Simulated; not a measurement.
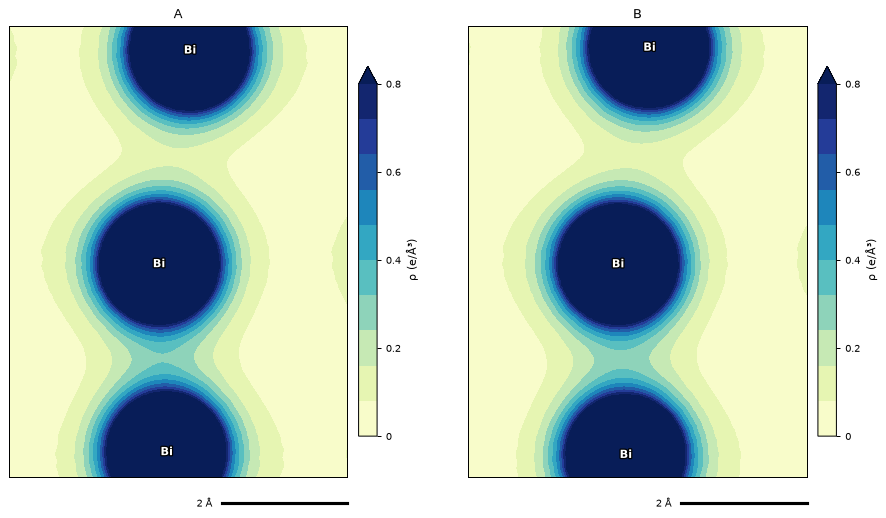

Bi. The valence charge density (pseudo) of two cells that differ in size, on the (11̄0) plane of each (indices in the axes of the calculation cell), at one length scale and on one colour scale; one has 33.0 and the other 34.4 Å³ an atom.

Theory: Kohn-Sham DFT of a periodic cell, LDA, built-in PAW.

The density is the valence pseudo-density of a PAW calculation; it isn't the true density close to the nuclei.

### Which panel shows the smaller cell, and what does the compression change?

Panel A is the smaller cell, by 4 % in volume. From the larger cell to the smaller, the shortest Bi–Bi contact goes from 3.04 to 3.00 Å, and the density at its midpoint from 0.29 to 0.31 e/Å³; the pressure goes from −0.6 to 1.7 GPa.

Cost: two timed runs behind this (LDA single point; inputs of 2 atoms) needed 3.6 s of wall time each, on one thread of Intel Xeon at 2.3 GHz. The hosts were shared with other jobs. The program was a development build.
